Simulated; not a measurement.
Here is a crystal structure:

```xyz
4
Lattice="4.1183 0.0000 0.0000 0.0000 4.1183 0.0000 0.0000 0.0000 5.7100" Properties=species:S:1:pos:R:3 pbc="T T T"
In    0.0000    0.0000    0.0000
P     0.0000    0.0000    2.8550
In    2.0592    2.0592    2.8550
P     2.0592    2.0592    0.0000
```

### What would you see if this were drawn?

Composition: InP. The structure has I4/mmm (No. 139) symmetry and a body-centred tetragonal lattice. The cell has 4 atoms, namely 2 In, 2 P. The polyhedra are InP6 octahedra; they share corners and edges. Each In atom has six P in an octahedral arrangement at 2.85 to 2.91 Å around it. The coordination shell of P holds six In in an octahedral arrangement at 2.85 to 2.91 Å. The bonds build a three-dimensional framework.

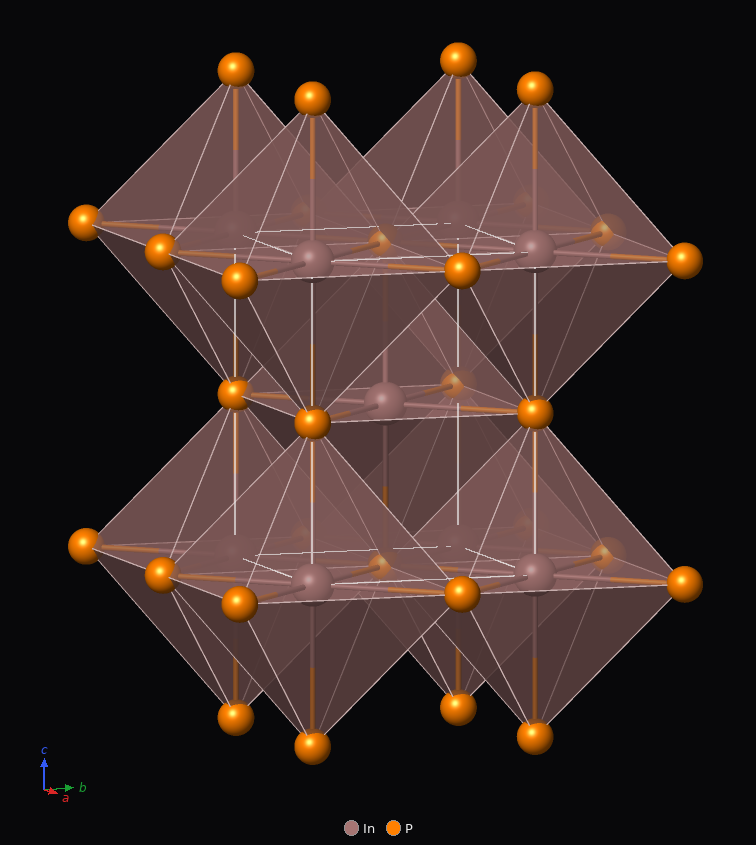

The figure gives a polyhedral picture of the atoms, viewed slightly off an axis. The lines enclose the conventional unit cell; boundary atoms appear with their images. Some neighbours outside the box are added.

Its origin is a structure as deposited in the Crystallography Open Database. The cell was then strained or its atoms displaced on purpose. It was the input of a calculation with the program.

At this level of theory the cell isn't at rest (stretched, at -11 GPa), so its distances can differ from those at equilibrium, the more so the softer the solid.

Run time: the run behind this (2 atoms in its input) needed 11 s of wall time on one thread of Intel Xeon 6975P-C (Granite Rapids), with a peak memory of 0.42 GiB. The command was `dft run input.yaml --threads 1 --pin off --max-ram 3072MiB --backend cpu --events-out ev --progress --plain --runs-dir out`. The host was shared, and the program was a development build.
